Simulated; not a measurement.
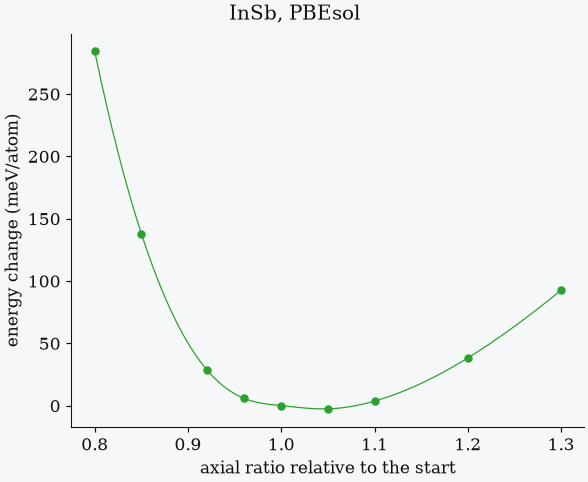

The plot gives the computed energy change against relative axial ratio for InSb, space group Imm2 (No. 44).

Starting cell:
```
CELL_PARAMETERS angstrom
-2.92654 3.07944 1.58040
2.92654 -3.07944 1.58040
2.92654 3.07944 -1.58040
ATOMIC_POSITIONS crystal
In 0.59766 0.09766 0.50000
Sb 0.15151 0.15151 0.00000
```

Computed with an electronic-structure code: deformation of a crystal at fixed volume, lengths along the axis scaled against those across it, fractional coordinates fixed, by plane-wave density functional theory with PAW datasets, free energies less that of the undisturbed cell, pressure positive in compression; scalar-relativistic. Level: PBEsol, no spin polarisation.

- wave cutoff: 420 eV
- k mesh: 10×10×10
- occupations: Gaussian
- smearing width: 0.15 eV
- k shift: (0, 0, 0) (mesh steps)
- start: as given
- path: axial
- axis direction: (0, 0, 1) (Cartesian unit vector)

From this curve and the settings, what does the calculation give for the pressure at the same points?

The pressure goes from 3.545 GPa at relative axial ratio 0.80 to −0.736 GPa at 1.30, not monotonically, with a low of −3.042 GPa at 1.05, and changes sign near 0.87.

```
axial ratio relative to the start  pressure (GPa)
                             0.80           3.545
                             0.85           0.619
                             0.92          -2.033
                             0.96          -2.648
                             1.00          -2.943
                             1.05          -3.042
                             1.10          -2.865
                             1.20          -2.009
                             1.30          -0.736
```

Caveats: coarse k mesh; reference crystal is not relaxed; the atomic fractions, and in a volume scan the shape, are frozen while scaling, which makes layered, chain and framework solids too stiff.

Time and hardware: 9 of the runs behind this (PBEsol single point; inputs of 2 atoms) took 25 to 32 s of wall time each (median 29 s), on one thread of Intel Xeon at 2.5 GHz (Skylake/Cascade Lake). Launch command: `dft run input.yaml --threads 1 --pin off --max-ram 2560MiB --backend cpu --events-out ev --progress --plain --runs-dir out`. The hosts were shared, so the times are rough. The program was a development build.
